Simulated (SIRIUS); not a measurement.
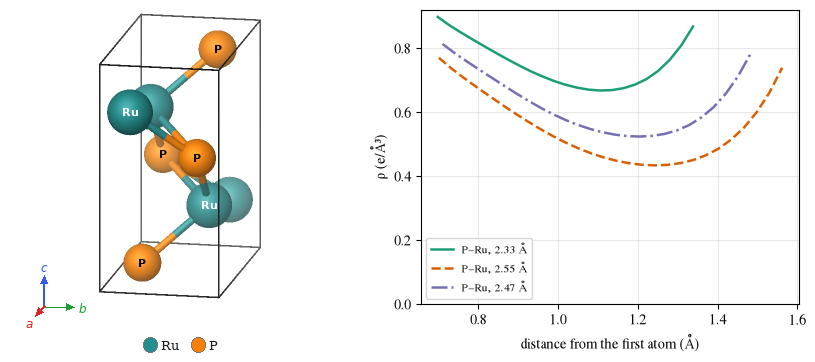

The picture shows: PRu. Electron density along straight lines between neighbouring atoms. The curves leave out the atomic cores. The structure is drawn too.

Space group Pnma; a structure from a database of computed crystals, not necessarily the ambient phase.

Method: Kohn-Sham DFT of a periodic cell, PBEsol, all-electron FP-LAPW (SIRIUS).

The calculation treats all electrons.

Input

```
{
  "control": {
    "processing_unit": "cpu",
    "std_evp_solver_name": "lapack",
    "gen_evp_solver_name": "lapack",
    "verbosity": 2,
    "print_forces": true,
    "ortho_rf": true,
    "use_second_variation": true,
    "rmt_max": 3.0,
    "num_bands_to_print": 24,
    "save_wf": true
  },
  "parameters": {
    "electronic_structure_method": "full_potential_lapwlo",
    "xc_functionals": ["XC_GGA_X_PBE_SOL", "XC_GGA_C_PBE_SOL"],
    "core_relativity": "dirac",
    "valence_relativity": "iora",
    "num_fv_states": 79,
    "smearing": "fermi_dirac",
    "smearing_width": 0.0018374661,
    "pw_cutoff": 21,
    "gk_cutoff": 3.95,
    "lmax_apw": 10,
    "lmax_rho": 8,
    "lmax_pot": 8,
    "num_mag_dims": 0,
    "auto_rmt": 0,
    "ngridk": [5, 8, 5],
    "shiftk": [0, 0, 0],
    "num_dft_iter": 80,
    "energy_tol": 1e-07,
    "density_tol": 1e-05,
    "use_symmetry": true
  },
  "settings": {"tol_ne": 1e-10},
  "iterative_solver": {"type": "exact"},
  "mixer": {"type": "anderson", "beta": 0.5, "max_history": 8},
  "unit_cell": {
    "lattice_vectors": [[10.4565859468, 0.0, 0.0], [0.0, 6.0186536464, 0.0], [0.0, 0.0, 11.5864074669]],
    "atom_types": ["P", "Ru"],
    "atom_files": {"P": "P.json", "Ru": "Ru.json"},
    "atoms": {
      "P": [
        [0.81028843, 0.75, 0.56585528],
        [0.18971157, 0.25, 0.43414472],
        [0.31028843, 0.75, 0.93414472],
        [0.68971157, 0.25, 0.06585528]
      ],
      "Ru": [
        [0.01394081, 0.75, 0.20712388],
        [0.98605919, 0.25, 0.79287612],
        [0.51394081, 0.75, 0.29287612],
        [0.48605919, 0.25, 0.70712388]
      ]
    }
  }
}
```

Command:

```sh
OMP_NUM_THREADS=1 sirius.scf --input=sirius_start.json --output=start.json
OMP_NUM_THREADS=1 sirius.scf --input=sirius.json --output=output.json --task=1
```

Below, planes, directions and counts refer to the conventional cell (a = 5.53 Å, b = 3.18 Å, c = 6.13 Å, α = 90.00°, β = 90.00°, γ = 90.00°).

> What can be read from the curves?

P–Ru (2.33 Å): the density is about 0.68 e/Å³ at the midpoint.
P–Ru (2.55 Å): the density is about 0.44 e/Å³ at the midpoint.
P–Ru (2.47 Å): ρ is about 0.53 e/Å³ halfway.

Timing: the PBEsol single point behind this (8 atoms in its input) took 17 min of wall time on one thread of AMD EPYC 7R43 (Zen 3). The host was shared with other jobs.
